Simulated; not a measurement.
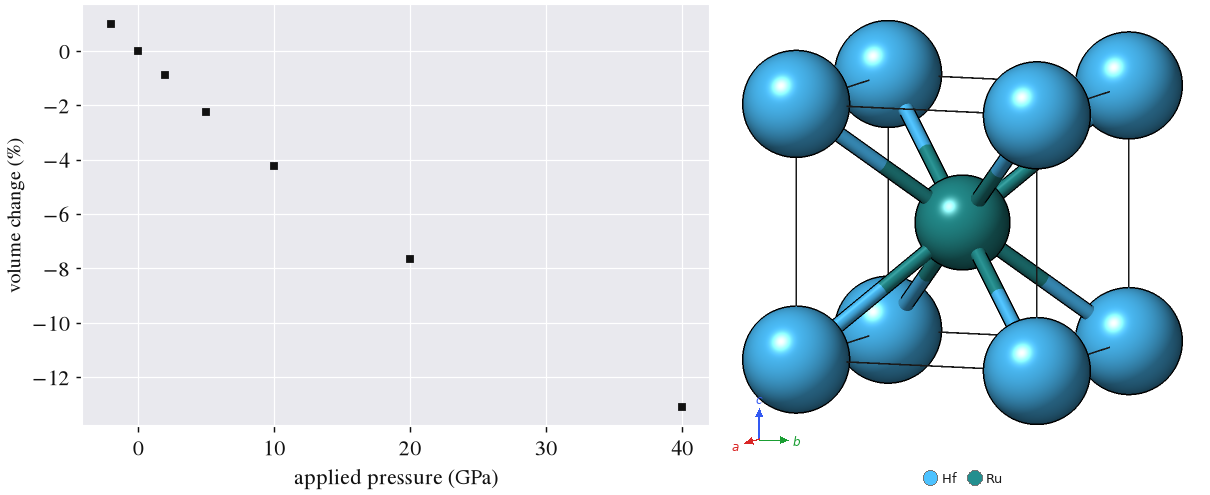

The picture above shows the volume change against applied pressure for HfRu, space group Pm-3m (No. 221). The conventional cell is drawn beside the plot.

Starting cell:
```xyz
2
Lattice="3.2088 0.0000 0.0000 0.0000 3.2088 0.0000 0.0000 0.0000 3.2088" Properties=species:S:1:pos:R:3 pbc="T T T"
Hf    0.0000    0.0000    0.0000
Ru    1.6044    1.6044    1.6044
```

How it was computed, with an electronic-structure code: volume, enthalpy and cell of a crystal along a series of hydrostatic pressures at zero temperature, keeping its symmetry; changes are against the given cell; the k mesh follows the cell and the gap; plane waves with PAW datasets, Γ-centred k mesh; energies extrapolated to zero smearing. Level: PBEsol, no spin polarisation.

- wave cutoff: 420 eV
- occupations: Gaussian
- k mesh at zero pressure: 14×14×14
- smearing width at zero pressure: 0.1 eV

From this curve and the settings, what does the calculation give for the change of a and enthalpy change at the same points?

The change of a falls from 0.33 % at applied pressure −2 GPa to −4.58 % at 40 GPa. The enthalpy change rises from −0.21 eV/atom at applied pressure −2 GPa to 3.82 eV/atom at 40 GPa.

```json
{"applied pressure (GPa)": "-2", "change of a (%)": "0.33", "enthalpy change (eV/atom)": "-0.21"}
{"applied pressure (GPa)": "0", "change of a (%)": "0.00", "enthalpy change (eV/atom)": "0.00"}
{"applied pressure (GPa)": "2", "change of a (%)": "-0.30", "enthalpy change (eV/atom)": "0.21"}
{"applied pressure (GPa)": "5", "change of a (%)": "-0.76", "enthalpy change (eV/atom)": "0.51"}
{"applied pressure (GPa)": "10", "change of a (%)": "-1.43", "enthalpy change (eV/atom)": "1.01"}
{"applied pressure (GPa)": "20", "change of a (%)": "-2.62", "enthalpy change (eV/atom)": "1.98"}
{"applied pressure (GPa)": "40", "change of a (%)": "-4.58", "enthalpy change (eV/atom)": "3.82"}
```

Time and hardware: 7 timed runs behind this (inputs of 2 atoms) took 4.5 to 29 s of wall time each (median 8 s), on one thread of AMD EPYC 9R45 (Zen 5) or Arm Neoverse V2. Of these: PBEsol cell relaxation, 29 s. Launch command of the longest: `dft run input.yaml --threads 1 --pin off --max-ram 3072MiB --backend cpu --events-out ev --progress --plain --runs-dir out`. The hosts were shared, and the program was a development build.
